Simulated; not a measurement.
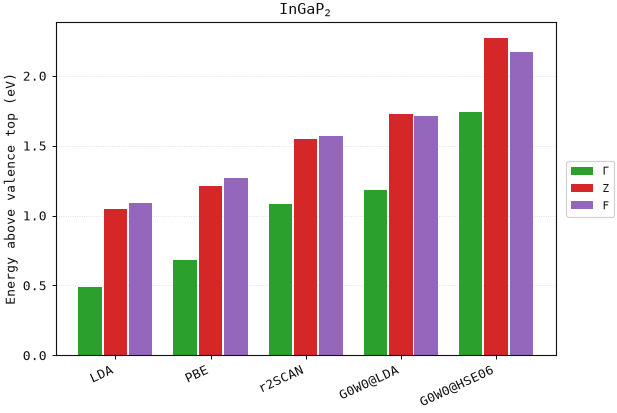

Lowest conduction level at each named k point, counted from the valence-band top at Γ, by several methods on one cell of InGaP2, space group R3m (No. 160), 4 atoms in the primitive cell, relaxed with r2SCAN; a = 4.015 Å, c = 19.755 Å (hexagonal axes). All runs are without spin-orbit coupling and carry no moments. In reduced coordinates of the cell that was run, Z is (0.5, 0.5, 0.5) and F is (0.5, 0.5, 0).

How do the methods rank at Γ?

From low to high: LDA 0.49, PBE 0.68, r2SCAN 1.08, G0W0@LDA 1.18, G0W0@HSE06 1.74 eV. Too close to rank are r2SCAN against G0W0@LDA (different meshes and cutoffs).

Do the methods agree on which of these conduction levels is lowest?

Yes: all put it at Γ.

```csv
method,program,Γ (eV),Z (eV),F (eV)
LDA,unnamed code,0.49,1.05,1.09
PBE,unnamed code,0.68,1.21,1.27
r2SCAN,unnamed code,1.08,1.55,1.57
G0W0@LDA,unnamed code,1.18,1.73,1.71
G0W0@HSE06,unnamed code,1.74,2.27,2.17
```

Settings. LDA: built-in PAW set, 8×8×8 k mesh, 420 eV cutoff, fixed occupations. PBE: built-in PAW set, 8×8×8 k mesh, 420 eV cutoff, Fermi-Dirac smearing of 0.02 eV. r2SCAN: built-in PAW set, 8×8×8 k mesh, 500 eV cutoff, fixed occupations. G0W0@LDA: LDA, built-in PAW set, 4×4×4 k mesh, 420 eV cutoff, fixed occupations, G0W0 with empty bands 345, screening cutoff 140 eV and frequency treatment contour deformation. G0W0@HSE06: HSE06, built-in PAW set, 4×4×4 k mesh, 420 eV cutoff, fixed occupations, G0W0 with empty bands 345, screening cutoff 140 eV and frequency treatment contour deformation.

These are five of the 8 methods that were run on this cell. Spin-orbit coupling is left out, which matters for In. The cell comes from a database of computed structures, and whether it is the stable form of this composition wasn't checked. LDA, r2SCAN, G0W0@LDA and G0W0@HSE06: the PAW data sets were made with another functional. LDA, GGA and most meta-GGA functionals understate gaps. G0W0@LDA and G0W0@HSE06: the filled d shell of Ga and In makes GW gaps converge slowly, so they lie under their value at the basis limit. G0W0@LDA: the k mesh is coarse, so the values aren't converged. G0W0@LDA: the GW screening of so narrow a gap isn't settled on this k mesh. G0W0@HSE06: the k mesh is coarse, so the values aren't converged, least of all with exact exchange. The GW values are at finite bands, cutoffs and mesh, short of the basis limit.

Cost: 5 timed runs behind this (inputs of 4 atoms) took 16 s to 13 min of wall time each (median 47 s), on 2 threads of Arm Neoverse N1 or Arm Neoverse V1. Among them: LDA single point, 16 s; PBE band structure, 24 s; r2SCAN single point, 47 s. Launch command of the longest: `dft run input.yaml --threads 2 --pin off --max-ram 3686MiB --backend cpu --events-out ev --progress --plain --runs-dir out`. Each time covers all that its run computed. The hosts were shared with other jobs. The program was a development build.
